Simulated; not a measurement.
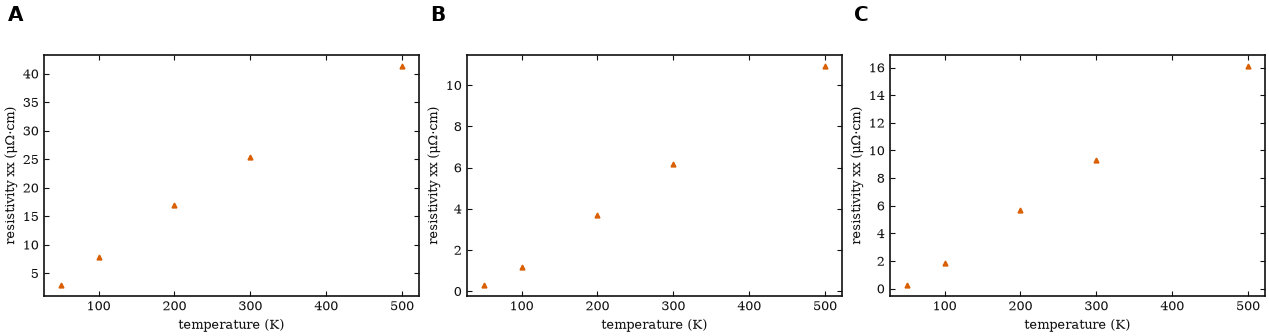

Each panel shows the resistivity xx against temperature for one of these solids: Al₂Au, Fm-3m (No. 225), 18.0 Å³/atom; Hf₂Au, I4/mmm (No. 139), 19.8 Å³/atom; OsRu, P-6m2 (No. 187), 13.6 Å³/atom.

Calculation: plane-wave density functional theory, PAW datasets, Methfessel-Paxton smearing 0.2 eV: resistivity and Hall coefficient from the Boltzmann equation with scattering by harmonic phonons alone, displaced supercell. Level: PBEsol, no spin polarisation.

Q: Which panel belongs to which solid?

A: A is Hf₂Au (resistivity xx from 2.9 μΩ·cm to 41.3 μΩ·cm); B is Al₂Au (resistivity xx from 0.3 μΩ·cm to 10.9 μΩ·cm); C is OsRu (resistivity xx from 0.3 μΩ·cm to 16.1 μΩ·cm).

For Al₂Au, limits of the calculation: no spin-orbit coupling, which matters for these elements; not converged in the fine mesh; small supercell, couplings not converged in it.

For Hf₂Au, limits of the calculation: no spin-orbit coupling, which matters for these elements; not converged in the fine mesh; small supercell, couplings not converged in it.

For OsRu, limits of the calculation: no spin-orbit coupling, which matters for these elements; not converged in the fine mesh; small supercell, couplings not converged in it.

Timing: 3 timed runs behind this (PBEsol phonon) took 2 to 34 min of wall time each, on 8 threads of various AMD EPYC and Arm Neoverse processors. Launch command: `dft run input.yaml --threads 8 --pin off --max-ram 15360MiB --backend cpu --events-out ev --progress --plain --runs-dir out`. The hosts were shared with other jobs. The program was a development build.
